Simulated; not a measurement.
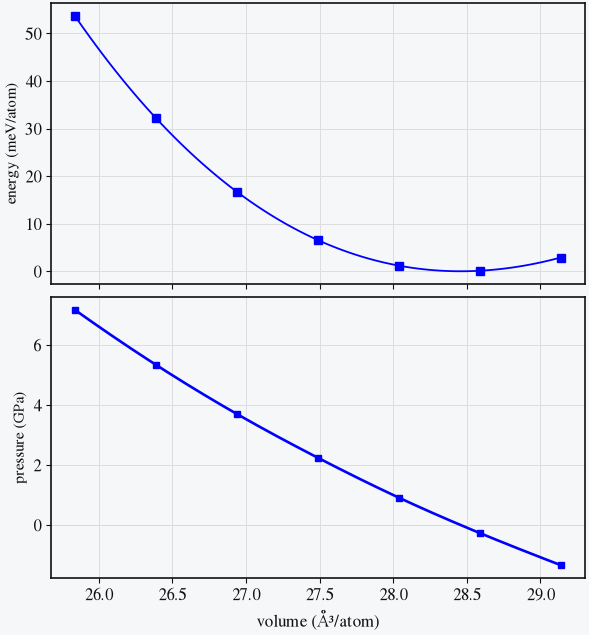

The plot gives the computed energy and pressure against volume for InAs, space group F-43m (No. 216).

Structure:
```yaml
crystal:
  lattice:
    - [0.00000, 3.01800, 3.01800]
    - [3.01800, 0.00000, 3.01800]
    - [3.01800, 3.01800, 0.00000]
  atoms:
    - { symbol: In, position: [0.00000, 0.00000, 0.00000] }
    - { symbol: As, position: [0.75000, 0.75000, 0.75000] }
```

Calculation: plane-wave DFT, no spin polarisation; energies at scaled volumes of the given cell, shape and fractions fixed, counted from the fit's minimum, third-order Birch-Murnaghan fit. Level: PBE0.

- k mesh: 4×4×4
- occupations: Fermi–Dirac
- smearing width: 0.05 eV
- potentials: built-in PAW
- wave cutoff: 420 eV
- density cutoff: 1680 eV

The numbers behind the figure:

```json
{"volume (Å³/atom)": "25.84", "energy (meV/atom)": "53.66", "pressure (GPa)": "7.17"}
{"volume (Å³/atom)": "26.39", "energy (meV/atom)": "32.21", "pressure (GPa)": "5.34"}
{"volume (Å³/atom)": "26.94", "energy (meV/atom)": "16.72", "pressure (GPa)": "3.70"}
{"volume (Å³/atom)": "27.49", "energy (meV/atom)": "6.53", "pressure (GPa)": "2.24"}
{"volume (Å³/atom)": "28.04", "energy (meV/atom)": "1.19", "pressure (GPa)": "0.91"}
{"volume (Å³/atom)": "28.59", "energy (meV/atom)": "0.12", "pressure (GPa)": "-0.27"}
{"volume (Å³/atom)": "29.14", "energy (meV/atom)": "2.89", "pressure (GPa)": "-1.34"}
```

Limits of the calculation: coarse k mesh.

Timing: the PBE0 equation of state behind this (2 atoms in its input) took 59 s on 2 threads of AMD EPYC 9R45 (Zen 5). The host was shared, and the program was a development build.
